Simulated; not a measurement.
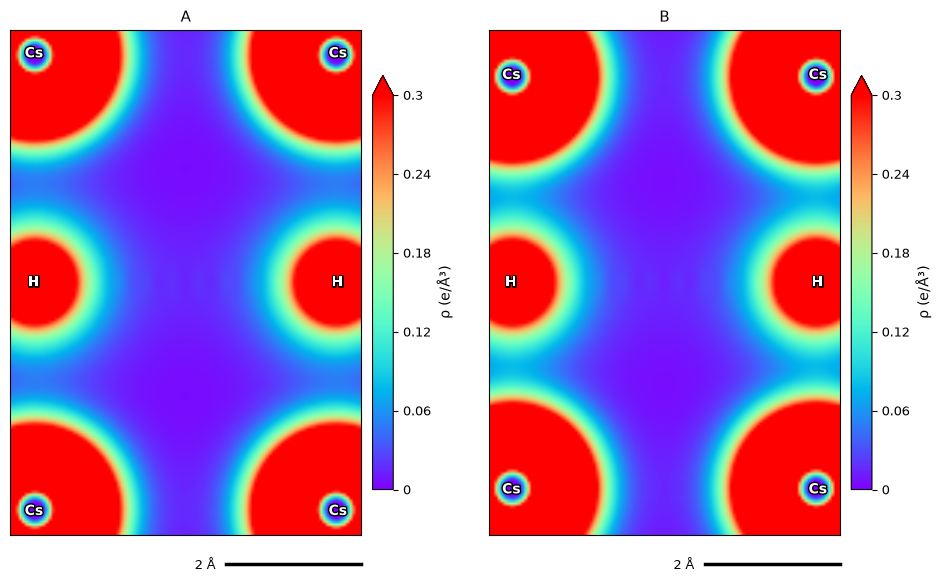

CsH. The valence electron density of two cells that differ in size and shape, on the (100) plane of each (indices in the axes of the calculation cell), at one length scale and on one colour scale; one has 31.3 and the other 34.0 Å³ an atom.

Space group I4/mmm.

These are results of DFT r2SCAN, scalar-relativistic, plane waves, PAW, not measurements.

The density is the valence pseudo-density of a PAW calculation; it isn't the true density close to the nuclei.

The larger cell:

```
Cs H
1.0
     3.17319    3.17319    0.00000
    -3.17319    3.17319    0.00000
     0.00000    0.00000    6.75856
Cs H
2 2
Direct
  0.00000 0.00000 0.00000
  0.50000 0.50000 0.50000
  0.50000 0.50000 0.00000
  0.00000 0.00000 0.50000
```

The smaller cell: a = 4.526 Å, b = 4.526 Å, c = 6.121 Å, α = 90.00°, β = 90.00°, γ = 90.00°.

**Which is the denser cell? Describe the effect of the change.**

Panel B is the smaller cell, by 8 % in volume. From the larger cell to the smaller, one Cs–H contact goes from 3.38 to 3.06 Å, and the density at its midpoint from 0.07 to 0.12 e/Å³, the ELF there from 0.10 to 0.20; the pressure goes from −0.3 to 0.4 GPa; the Kohn–Sham gap goes from 2.7 eV to 2.6 eV.

Of two timed runs behind this (r2SCAN cell relaxation; inputs of 4 atoms), the shorter took 70 s of wall time and the longer 80 s, on one thread of Arm Neoverse N1. Launch command: `dft run input.yaml --threads 1 --pin off --max-ram 2560MiB --backend cpu --events-out ev --progress --plain --runs-dir out`. The hosts were shared, so the times are rough. The program was a development build.
